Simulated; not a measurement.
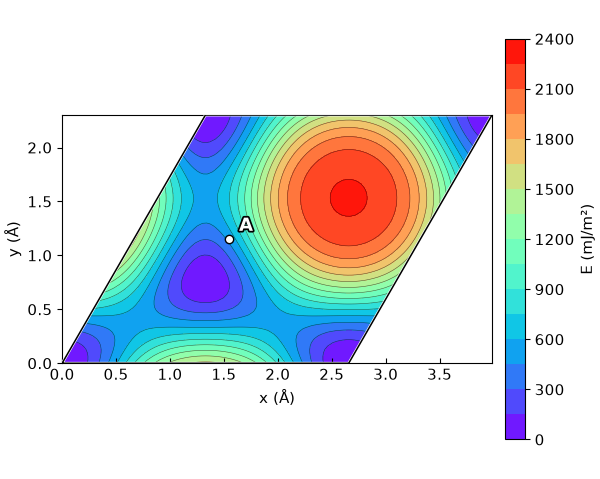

Rh (P6_3/mmc, No. 194; 8 atoms in the cell). 
- Gamma surface: rigid slide across a plane, one fault a cell; the plane is (0 0 1) of the conventional cell.
- Places are given modulo a cell vector. The map is drawn in real space over the plane of the slide.
- Nothing is relaxed (rigid halves, spacing across the cut fixed).
- Grid: 6 × 6 points; 10 points were computed and 26 follow by symmetry.
- Energies are in mJ/m², from the lowest grid point.
- These are results of an electronic-structure code, DFT LDA, scalar-relativistic, plane waves, PAW, not measurements. Settings: cutoff 420 eV, k-mesh 17×17×3 in the order of the run's cell vectors, gaussian smearing 0.15 eV, no spin polarisation.

Drawn: filled contours, the outline of one cell of the plane, the point A. Between grid points the surface is interpolated.

### Is A at rest? If not, where is it pushed?

A, at (2/6, 3/6) of the cell vectors, is not a stationary point. The computed force is 0.77 eV/Å in the plane, pointing down and left in the picture (components −0.63 and −0.44 eV/Å, for the cell of 6.12 Å², or 2000 mJ/m² for each Å).

PAW datasets: the set soft_1.

The run behind this (8 atoms in its input) took 21 min (wall time) on 4 threads of Arm Neoverse N1. Launch command: `dft run input.yaml --threads 4 --pin off --max-ram 8192MiB --backend cpu --events-out ev --progress --plain --runs-dir out`. The host was shared, and the program was a development build.
